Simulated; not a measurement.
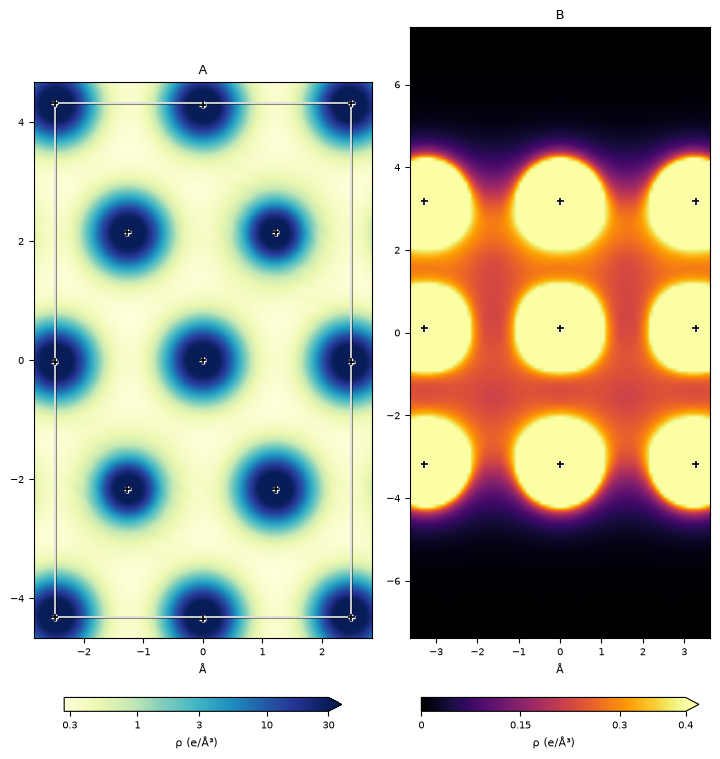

The valence electron density of 2 systems, each on a plane through atoms (crosses mark nuclei in the plane).

Level of theory: DFT PBEsol, scalar-relativistic, plane waves, PAW.

System 1: Ta (slab), the (100) plane of the calculation cell, a cut from vacuum to vacuum. Relaxed with some atoms or directions held in place (force components of up to 1.5 eV/Å remain); computed without spin polarisation.

```
CELL_PARAMETERS angstrom
3.28052 0.00000 0.00000
0.00000 3.28052 0.00000
0.00000 0.00000 23.56104
ATOMIC_POSITIONS crystal
Ta 0.50000 0.50000 0.36077
Ta 0.00000 0.00000 0.43038
Ta 0.50000 0.50000 0.50029
Ta 0.00000 0.00000 0.57102
Ta 0.50000 0.50000 0.63087
```

System 2: Ni$_{3}$Ge, the (101̄) plane of the conventional cell. Space group I4/mcm; a cell that goes back to a database of computed crystals (as listed there, or changed since), not necessarily the ambient phase; computed without spin polarisation.

```
Ni Ge
1.0
     0.00000   -3.52491    3.52491
     0.00000    3.52491    3.52491
    -7.04983    0.00000    0.00000
Ni Ge
12 4
Direct
  0.25426 0.75426 0.00000
  0.75426 0.25426 0.50000
  0.74574 0.24574 0.00000
  0.24574 0.74574 0.50000
  0.50000 0.50000 0.25000
  0.00000 0.00000 0.75000
  0.50000 0.50000 0.75000
  0.00000 0.00000 0.25000
  0.75426 0.74574 0.00000
  0.25426 0.24574 0.50000
  0.74574 0.75426 0.50000
  0.24574 0.25426 0.00000
  0.00000 0.50000 0.25000
  0.50000 0.00000 0.75000
  0.50000 0.00000 0.25000
  0.00000 0.50000 0.75000
```

### Match each panel to its system.

Panel A is system 2, Ni$_{3}$Ge: the plane holds Ni and Ge. Ni–Ge (2.47 Å): the density is about 0.37 e/Å³ at the midpoint. Panel B is system 1, Ta: the plane holds Ta. Ta–Ta (3.08 Å): ρ is about 0.29 e/Å³ halfway.

Wall times: PBEsol single point (8 atoms), 20 s on 2 threads of AMD EPYC 9R45 (Zen 5); PBEsol relaxation (5 atoms), 3.9 min on one thread of Intel Xeon at 2.5 GHz (Skylake/Cascade Lake). Launch command of the longer: `dft run input.yaml --threads 1 --pin off --max-ram 2560MiB --backend cpu --events-out ev --progress --plain --runs-dir out`. The times give a sense of scale, and aren't a controlled comparison. The hosts were shared, so the times are rough. The program was a development build.
